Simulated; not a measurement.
The input:

```
crystal:
  lattice:
    - [0.0, 2.2, 2.2]
    - [2.2, 0.0, 2.2]
    - [2.2, 2.2, 0.0]
  atoms:
    - { symbol: Nb, position: [0.0, 0.0, 0.0] }
    - { symbol: C, position: [0.5, 0.5, 0.5] }
kpoints:
  mp_grid: { grid: [14, 14, 14] }
  band_path:
    path:
      - [0.0, 0.0, 0.0]
      - [0.5, 0.0, 0.5]
      - [0.625, 0.25, 0.625]
      - [0.375, 0.375, 0.75]
      - [0.0, 0.0, 0.0]
      - [0.5, 0.5, 0.5]
      - [0.5, 0.25, 0.75]
      - [0.5, 0.0, 0.5]
    npoints: 8
scf:
  occupations: { method: fermi_dirac, width: 0.05 }
hamiltonian:
  xc: pbesol
  pseudopotentials: { kind: all_electron, datasets: crystal }
output:
  forces: true
  stress: true
  eigenvalues: true
  efg: { contact_densities: true }
```

Run as:
```bash
dft run input.yaml --threads 1 --pin off --max-ram 3072MiB --backend cpu --events-out ev --progress --plain --runs-dir out
```

What does the calculation give for the electronic structure? The path is Γ–X–U–K–Γ–L–W–X.

A metal: 3 bands cross the Fermi level along this path. Bands cross the Fermi level on Γ–X, U–K, K–Γ, Γ–L and W–X, and not on X–U and L–W. At Γ the nearest levels lie 0.31 eV below and 0.33 eV above the Fermi level.

The cell is at 12 GPa in this functional.

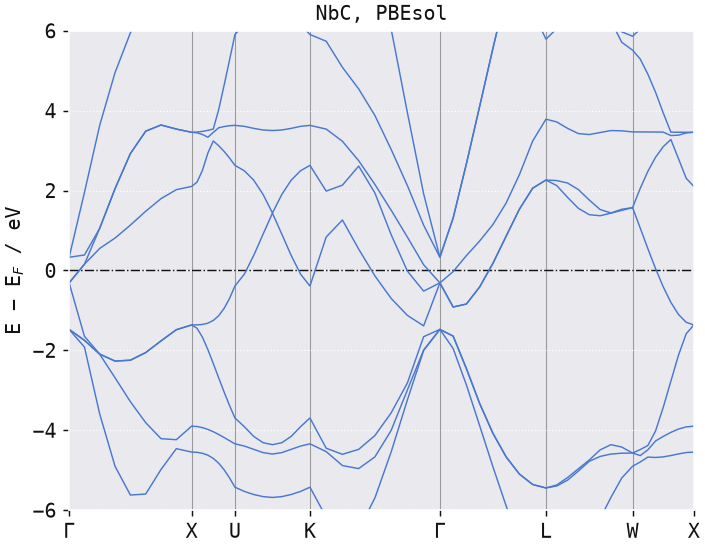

Band structure. Energies are counted from the Fermi level. The path runs straight from each named point to the next.

The run behind this (2 atoms in its input) took 7 s of wall time on one thread of AMD EPYC 9R45 (Zen 5), with a peak memory of 0.5 GiB. The host was shared, so the time is rough. The program was a development build.
